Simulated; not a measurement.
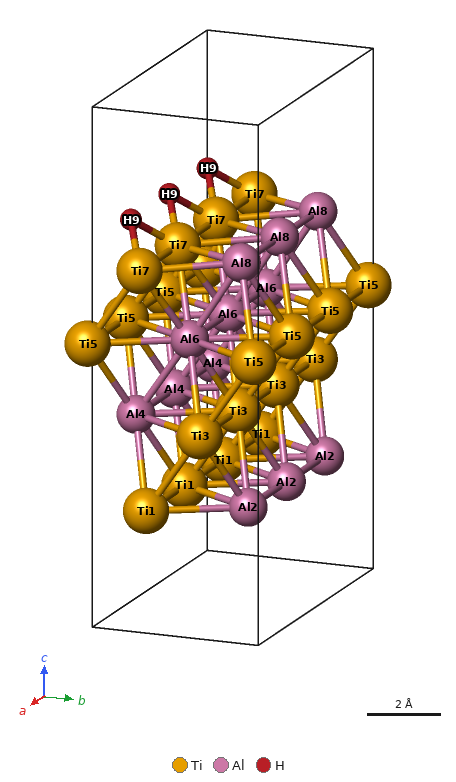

Fig. 1: The structure as given in the input (ball-and-stick view of the 3 × 1 repeat of the cell, with the vacuum cut short, seen slightly off an axis; atoms are numbered from 1 in the order of the input). An atom can appear more than once, as a periodic image.

**Run report: Ti4Al4H, geometry relaxation (part 1 of 2)**

System: Ti4Al4H (slab, 9 atoms in the cell).
Method: DFT PBEsol, scalar-relativistic, plane waves, PAW, no spin polarisation.

The structure derives from an entry of the Crystallography Open Database. The input holds or restrains some coordinates. It belongs to a series of runs on one base structure; here: H put at a hollow Ti-Ti-Al site. Figures and captions count atoms from 1; the log counts them from 0 in places.

The program's output
```
Engine: dft, x86_64-unknown-linux-gnu
Pseudopotentials: kind: paw
Pseudopotential: Ti, paw, valence charge 12, recommended cutoff 420 eV (normal), Ti.paw
Pseudopotential: Al, paw, valence charge 3, recommended cutoff 420 eV (normal), Al.paw
Pseudopotential: H, paw, valence charge 1, recommended cutoff 420 eV (normal), H.paw
Functional definition: PBEsol
  exchange = pbesol_x
  correlation = pbesol_c
Crystal: 9 atoms, lattice volume = 355.511 Å³
Basis set: ecut = 420 eV, 6979 PW (Γ), exchange–correlation on 40×72×360 points (8 copies of the dense FFT grid, shifted against one another)
Bands: 40, of which v1, the nominal top of the filled ones, is band 31 counted from 1 (30 counted from 0)
Symmetry: 2 space group operations
Space group: Pm (ITA 6), of the structure as read, at distance tolerance 7.1e-5 Å
k-points: 24 of 60 (time reversal used)
Non-local potential: Ti, projectors of the file, l = 0: 3, l = 1: 2, l = 2: 3, l = 3: 1
Non-local potential: Al, projectors of the file, l = 0: 2, l = 1: 2, l = 2: 1
Non-local potential: H, projectors of the file, l = 0: 2, l = 1: 1
PAW form: soft (Blöchl's): semilocal exchange-correlation on the pseudo side does not see the compensation charge
PAW frozen core: Ti, regenerated for the run's functional, and the local potential with it (the file was generated under x = pbe(κ = 0.804, μ = 0.2195149727645171), c = pbe(β = 0.06672455060314922))
PAW frozen core: Al, regenerated for the run's functional, and the local potential with it (the file was generated under x = pbe(κ = 0.804, μ = 0.2195149727645171), c = pbe(β = 0.06672455060314922))
PAW one-centre angular grid: Ti, 590 points (default); XC on 64 Gauss nodes
PAW one-centre angular grid: Al, 110 points (default); XC on 64 Gauss nodes
PAW one-centre angular grid: H, 110 points (default); XC on 64 Gauss nodes
Initial density: superposition of atomic densities (neutral atoms: chi_scale 0, normalization atom), corrected by the library's trained network
Initial wavefunctions: pseudopotential atomic-orbital guess
Functional: x = pbesol(κ = 0.804, μ = 0.12345679012345678), c = pbesol(β = 0.046)
SCF iter   1: F=—  HF=-12010.490812 eV  |F-HF|=—  |Δ(HF+E_count)|=         —  Δρ=9.13e-3  dr2=2.23e0  ethr=1.77e-3  p=0.005 e·Å  D=2.54e-3 V/Å  ΔV_dip=-0.07 eV  dr2_dipole=3.55e-1  V_vac-E_F(+/−)=4.36/4.43 eV  ⟨swp⟩=8.5  Hψ=4652  notcnv=0
efield: sawtooth ramp at fractional position 0.9595 (placed from the atoms, in the widest stretch of the axis that holds none; the zero of the levels goes with the place), width 0.0400; the density the first Hamiltonian is built on has a dipole p = 0.005 e·Å; the dipole correction subtracts the counter field D = 2.54e-3 V/Å, which shifts the + side's vacuum level by -0.07 eV against the − side's; the planar-averaged density in the ramp window peaks in size at 5.2e-6 e/Å³
preconditioner: auto → LDOS  [metal: Δε(μ)=0.035 eV  Ē_g=4.057 eV  σ=0.100 eV  W_gap=0.20  n_scr=42 (ndim 8)  ℏωp=10.6 eV  f_vac=0.562  D(μ)=6.42/eV (n_scr^D=36)  β→1.0]
SCF iter   2: F=—  HF=-12010.449924 eV  |F-HF|=—  |Δ(HF+E_count)|=   4.09e-2  Δρ=5.73e-3  dr2=8.18e-1  ethr=1.77e-3  p=-0.010 e·Å  D=-4.89e-3 V/Å  ΔV_dip=0.13 eV  dr2_dipole=1.20e-1  V_vac-E_F(+/−)=4.40/4.28 eV  ⟨swp⟩=2.0  Hψ=1316  notcnv=0  defer=49
SCF iter   3: F=—  HF=-12010.433202 eV  |F-HF|=—  |Δ(HF+E_count)|=   1.67e-2  Δρ=9.91e-4  dr2=2.07e-2  ethr=1.34e-3  p=-0.008 e·Å  D=-4.08e-3 V/Å  ΔV_dip=0.11 eV  dr2_dipole=6.26e-3  V_vac-E_F(+/−)=4.41/4.31 eV  ⟨swp⟩=2.0  Hψ=1060  notcnv=0  defer=49
SCF iter   4: F=—  HF=-12010.433733 eV  |F-HF|=—  |Δ(HF+E_count)|=   5.31e-4  Δρ=3.64e-4  dr2=1.44e-3  ethr=3.39e-5  p=-0.011 e·Å  D=-5.37e-3 V/Å  ΔV_dip=0.14 eV  dr2_dipole=4.79e-6  V_vac-E_F(+/−)=4.43/4.29 eV  ⟨swp⟩=1.4  Hψ=995  notcnv=0  defer=49
SCF iter   5: F=—  HF=-12010.433686 eV  |F-HF|=—  |Δ(HF+E_count)|=   4.72e-5  Δρ=1.25e-4  dr2=1.19e-4  ethr=2.36e-6  p=-0.011 e·Å  D=-5.62e-3 V/Å  ΔV_dip=0.15 eV  dr2_dipole=2.70e-5  V_vac-E_F(+/−)=4.43/4.29 eV  ⟨swp⟩=2.0  Hψ=1223  notcnv=0  defer=49
SCF iter   6: F=—  HF=-12010.433711 eV  |F-HF|=—  |Δ(HF+E_count)|=   2.48e-5  Δρ=7.30e-5  dr2=4.03e-5  ethr=1.95e-7  p=-0.011 e·Å  D=-5.71e-3 V/Å  ΔV_dip=0.15 eV  dr2_dipole=6.67e-6  V_vac-E_F(+/−)=4.44/4.29 eV  ⟨swp⟩=2.3  Hψ=1239  notcnv=0  defer=49
SCF iter   7: F=-12010.433717 eV  HF=-12010.433716 eV  |F-HF|=1.04e-6  |Δ(HF+E_count)|=   5.61e-6  Δρ=2.39e-5  dr2=2.09e-6  ethr=3.69e-8  p=-0.011 e·Å  D=-5.77e-3 V/Å  ΔV_dip=0.15 eV  dr2_dipole=6.57e-9  V_vac-E_F(+/−)=4.44/4.29 eV  ⟨swp⟩=21.5  Hψ=10049  notcnv=0
SCF 1 converged in 7 iterations: F = -12010.433717 eV  dr2 = 2.09e-6
  greatest PAW one-centre occupation: 0.999 electrons in one spin orbital (limit 2), on the Ti atom at site 2 (counted from 0), in its partial waves of l = 0
relax step   1: F+E_penalty+E_count = -12010.43371740 eV  Δ(F+E_penalty+E_count) = +0.000e0 eV  max|allowed force component| = 2.129e-1 eV/Å  Δτ_max = 0.0000 Å  (7 SCF iters, dr2 threshold 2.25e-5 eV, accepted)
Initial density: handed on by an earlier stage of this run
Initial wavefunctions: those handed on with the density
iter 1 solved again at ethr=1.82e-5 eV; its pass at ethr=3.10e-3 eV (dr2=1.11e-2 eV) is discarded
SCF iter   1: F=—  HF=-12010.446321 eV  |F-HF|=—  |Δ(HF+E_count)|=         —  Δρ=1.41e-3  dr2=1.17e-2  ethr=1.82e-5  p=-0.011 e·Å  D=-5.77e-3 V/Å  ΔV_dip=0.15 eV  dr2_dipole=1.57e-4  V_vac-E_F(+/−)=4.44/4.29 eV  ⟨swp⟩=2.0  Hψ=2955  notcnv=0  defer=49
efield: sawtooth ramp at fractional position 0.9595 (handed on by an earlier solve), width 0.0400; the density the first Hamiltonian is built on has a dipole p = -0.011 e·Å; the dipole correction subtracts the counter field D = -5.77e-3 V/Å, which shifts the + side's vacuum level by +0.15 eV against the − side's; the planar-averaged density in the ramp window peaks in size at 7.8e-7 e/Å³
preconditioner: auto → LDOS  [metal: Δε(μ)=0.018 eV  Ē_g=4.022 eV  σ=0.100 eV  W_gap=0.10  n_scr=42 (ndim 8)  ℏωp=10.6 eV  f_vac=0.561  D(μ)=7.80/eV (n_scr^D=42)  β→1.0]
SCF iter   2: F=—  HF=-12010.444218 eV  |F-HF|=—  |Δ(HF+E_count)|=   2.10e-3  Δρ=6.45e-4  dr2=4.34e-3  ethr=1.82e-5  p=-0.015 e·Å  D=-7.50e-3 V/Å  ΔV_dip=0.19 eV  dr2_dipole=5.90e-5  V_vac-E_F(+/−)=4.48/4.28 eV  ⟨swp⟩=2.0  Hψ=1259  notcnv=0  defer=49
SCF iter   3: F=—  HF=-12010.443592 eV  |F-HF|=—  |Δ(HF+E_count)|=   6.27e-4  Δρ=2.08e-4  dr2=3.30e-4  ethr=7.11e-6  p=-0.015 e·Å  D=-7.85e-3 V/Å  ΔV_dip=0.20 eV  dr2_dipole=3.01e-6  V_vac-E_F(+/−)=4.49/4.28 eV  ⟨swp⟩=2.1  Hψ=1340  notcnv=0  defer=49
SCF iter   4: F=—  HF=-12010.443475 eV  |F-HF|=—  |Δ(HF+E_count)|=   1.17e-4  Δρ=6.88e-5  dr2=3.81e-5  ethr=5.41e-7  p=-0.016 e·Å  D=-8.08e-3 V/Å  ΔV_dip=0.21 eV  dr2_dipole=3.68e-6  V_vac-E_F(+/−)=4.49/4.28 eV  ⟨swp⟩=2.7  Hψ=1617  notcnv=0  defer=49
SCF iter   5: F=—  HF=-12010.443480 eV  |F-HF|=—  |Δ(HF+E_count)|=   4.57e-6  Δρ=2.58e-5  dr2=5.91e-6  ethr=6.25e-8  p=-0.016 e·Å  D=-8.20e-3 V/Å  ΔV_dip=0.21 eV  dr2_dipole=3.66e-7  V_vac-E_F(+/−)=4.50/4.28 eV  ⟨swp⟩=2.4  Hψ=1418  notcnv=0  defer=49
SCF iter   6: F=-12010.443482 eV  HF=-12010.443482 eV  |F-HF|=8.64e-8  |Δ(HF+E_count)|=   2.35e-6  Δρ=9.08e-6  dr2=3.96e-7  ethr=4.64e-9  p=-0.016 e·Å  D=-8.30e-3 V/Å  ΔV_dip=0.21 eV  dr2_dipole=8.84e-11  V_vac-E_F(+/−)=4.50/4.28 eV  ⟨swp⟩=20.7  Hψ=8904  notcnv=0
SCF 2 converged in 6 iterations: F = -12010.443482 eV  dr2 = 3.96e-7
  Residual-converged pass: ⟨swp⟩=1.0  Hψ=1056  notcnv=0  max |occ|·‖R‖ = 7.0e-9 eV (tolerance 1.0e-8 eV)  dr2=3.96e-7  dr2_onsite=2.89e-8  max |Δocc| = 3.5e-11
relax step   2: F+E_penalty+E_count = -12010.44348201 eV  Δ(F+E_penalty+E_count) = -9.765e-3 eV  max|allowed force component| = 7.532e-2 eV/Å  Δτ_max = 0.0383 Å  (6 SCF iters, dr2 threshold 2.83e-6 eV, accepted)
SCF iter   1: F=—  HF=-12010.445704 eV  |F-HF|=—  |Δ(HF+E_count)|=         —  Δρ=8.36e-4  dr2=5.05e-3  ethr=6.00e-5  p=-0.016 e·Å  D=-8.30e-3 V/Å  ΔV_dip=0.21 eV  dr2_dipole=1.66e-4  V_vac-E_F(+/−)=4.50/4.28 eV  ⟨swp⟩=2.0  Hψ=1761  notcnv=0  defer=17
efield: sawtooth ramp at fractional position 0.9595 (handed on by an earlier solve), width 0.0400; the density the first Hamiltonian is built on has a dipole p = -0.016 e·Å; the dipole correction subtracts the counter field D = -8.30e-3 V/Å, which shifts the + side's vacuum level by +0.21 eV against the − side's; the planar-averaged density in the ramp window peaks in size at 8.1e-7 e/Å³
preconditioner: auto → LDOS  [metal: Δε(μ)=0.019 eV  Ē_g=4.017 eV  σ=0.100 eV  W_gap=0.10  n_scr=42 (ndim 8)  ℏωp=10.6 eV  f_vac=0.560  D(μ)=7.90/eV (n_scr^D=42)  β→1.0]
SCF iter   2: F=—  HF=-12010.444958 eV  |F-HF|=—  |Δ(HF+E_count)|=   7.46e-4  Δρ=2.78e-4  dr2=8.76e-4  ethr=8.28e-6  p=-0.018 e·Å  D=-9.10e-3 V/Å  ΔV_dip=0.24 eV  dr2_dipole=1.80e-5  V_vac-E_F(+/−)=4.52/4.28 eV  ⟨swp⟩=2.0  Hψ=1470  notcnv=0  defer=18
SCF iter   3: F=—  HF=-12010.444953 eV  |F-HF|=—  |Δ(HF+E_count)|=   4.94e-6  Δρ=1.06e-4  dr2=1.42e-4  ethr=1.44e-6  p=-0.018 e·Å  D=-8.95e-3 V/Å  ΔV_dip=0.23 eV  dr2_dipole=4.17e-7  V_vac-E_F(+/−)=4.52/4.28 eV  ⟨swp⟩=2.5  Hψ=1543  notcnv=0  defer=18
SCF iter   4: F=—  HF=-12010.444934 eV  |F-HF|=—  |Δ(HF+E_count)|=   1.86e-5  Δρ=2.46e-5  dr2=7.84e-6  ethr=2.32e-7  p=-0.018 e·Å  D=-9.02e-3 V/Å  ΔV_dip=0.23 eV  dr2_dipole=5.09e-7  V_vac-E_F(+/−)=4.52/4.28 eV  ⟨swp⟩=2.8  Hψ=1643  notcnv=0  defer=18
SCF iter   5: F=—  HF=-12010.444864 eV  |F-HF|=—  |Δ(HF+E_count)|=   6.98e-5  Δρ=9.31e-6  dr2=6.85e-7  ethr=1.29e-8  p=-0.018 e·Å  D=-9.04e-3 V/Å  ΔV_dip=0.23 eV  dr2_dipole=2.13e-10  V_vac-E_F(+/−)=4.52/4.28 eV  ⟨swp⟩=1.9  Hψ=1123  notcnv=0  defer=18
SCF iter   6: F=-12010.444865 eV  HF=-12010.444865 eV  |F-HF|=7.98e-8  |Δ(HF+E_count)|=   6.20e-7  Δρ=2.87e-6  dr2=6.24e-8  ethr=1.64e-10  p=-0.018 e·Å  D=-9.06e-3 V/Å  ΔV_dip=0.23 eV  dr2_dipole=2.11e-9  V_vac-E_F(+/−)=4.52/4.28 eV  ⟨swp⟩=18.1  Hψ=8062  notcnv=0
SCF 3 converged in 6 iterations: F = -12010.444865 eV  dr2 = 6.24e-8
relax step   3: F+E_penalty+E_count = -12010.44486501 eV  Δ(F+E_penalty+E_count) = -1.383e-3 eV  max|allowed force component| = 2.098e-2 eV/Å  Δτ_max = 0.0319 Å  (6 SCF iters, accepted)
```

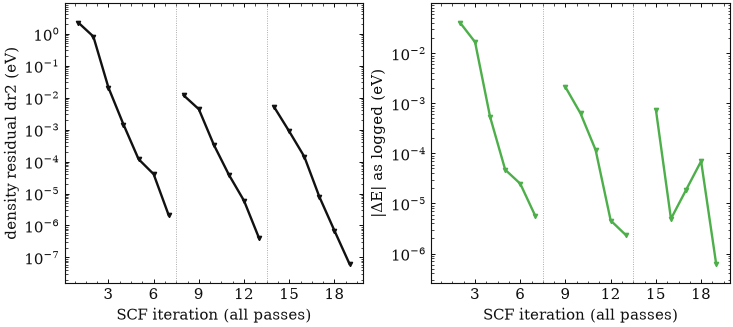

Fig. 2: Convergence of the self-consistent field: density residual dr2 and size of the energy change against the SCF iteration. The dotted lines part the SCF passes of the relaxation: geometry steps, rejected trials and re-solves on a re-selected basis. The passes take 7, 6 and 6 iterations.

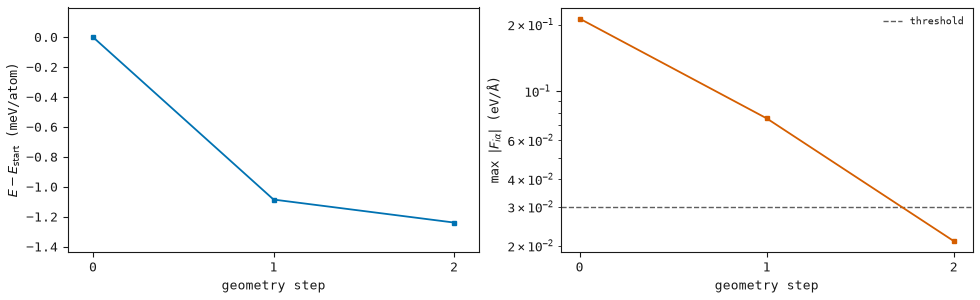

Fig. 3: Progress of the restrained relaxation, step by step (the first geometry is step 0 here and step 1 in the log).

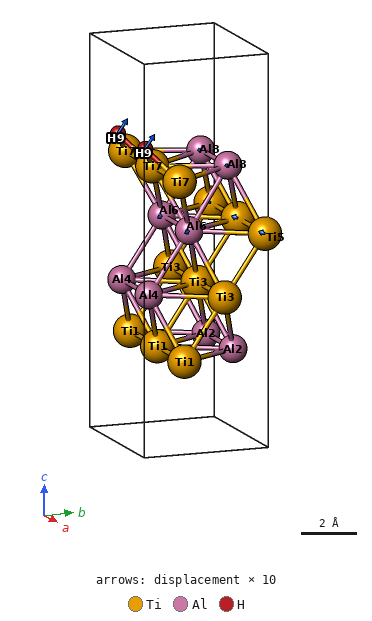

Fig. 4: The starting structure with the displacements as blue arrows, magnified 10 times (ball-and-stick view of the 2 × 1 repeat of the cell, with the vacuum cut short, seen slightly off an axis). H9 moves most: 0.068 Å. By element the largest moves are H 0.068 Å, Ti 0.030 Å, Al 0.023 Å. The cell doesn't change. Among the contacts that change: Al8–H9 1.864 → 1.939 Å, Al4–Al6 2.801 → 2.781 Å, Al4–Ti5 2.816 → 2.834 Å, Ti7–Al8 2.837 → 2.854 Å. Among the angles that change: Ti7–H9–Al8 97.4° → 95.1°. Over 2 geometry steps the energy falls by 1.2 meV per atom. The largest force component left free by the constraints goes from 0.21 to 0.021 eV/Å. (Atoms are counted from 1 in the order of the input.)

The PBEsol relaxation behind this (9 atoms in its input) took 51 s of wall time on one thread of Intel Xeon 6975P-C (Granite Rapids), with a peak memory of 0.68 GiB. Command: `dft run input.yaml --threads 1 --pin off --max-ram 2560MiB --backend cpu --events-out ev --progress --plain --runs-dir out`. The host was shared with other jobs. The program was a development build.
